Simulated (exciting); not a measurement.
System: rocksalt SnTe, space group Fm-3m (No. 225), 2 atoms in the primitive cell.

```cif
data_structure
_symmetry_space_group_name_H-M 'Fm-3m'
_symmetry_Int_Tables_number 225
_cell_length_a 6.3017
_cell_length_b 6.3017
_cell_length_c 6.3017
_cell_angle_alpha 90.000
_cell_angle_beta 90.000
_cell_angle_gamma 90.000
_cell_volume 250.25
loop_
_atom_site_label
_atom_site_type_symbol
_atom_site_symmetry_multiplicity
_atom_site_Wyckoff_symbol
_atom_site_fract_x
_atom_site_fract_y
_atom_site_fract_z
_atom_site_occupancy
Te1 Te 4 b 0.50000 0.00000 0.00000 1
Sn1 Sn 4 a 0.00000 0.00000 0.00000 1
```

Method: PBE, all-electron LAPW+lo, shipped species files, valence relativity iora*, no spin polarisation, no spin-orbit coupling, 7×7×7 k mesh, Fermi-Dirac smearing of 0.05 eV (exciting).

What does the calculation give for the electronic structure? The path is Γ–X–W–K–Γ–L–U–W–L–K|U–X.

A semiconductor. The gap along this path is 0.09 eV and direct: both edges lie at L. It is not wide against the smearing used. The top valence level at L is a single band, not degenerate (spin aside). The top valence band spans 3.8 eV and the lowest conduction band 3.2 eV. The direct gaps are 5.74 eV at K, 5.74 eV at U and 5.50 eV at Γ.

Spin-orbit coupling is left out, which matters for Te and Sn and can close so small a gap. LDA, GGA and most meta-GGA functionals understate gaps.

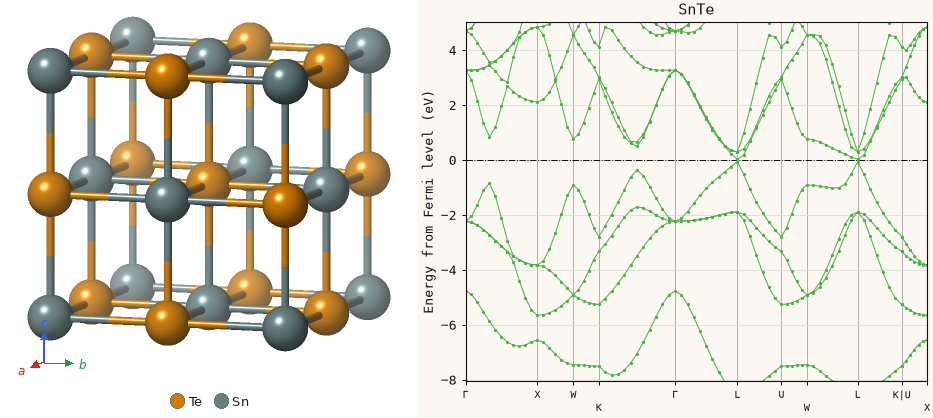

Band structure, beside the structure. Energies are counted from the Fermi level.

Timing: the PBE band structure behind this (2 atoms in its input) took 2.2 min on one thread of Arm Neoverse V1. Command: `OMP_NUM_THREADS=1 exciting_smp`. The host was shared with other jobs, which can slow a run.
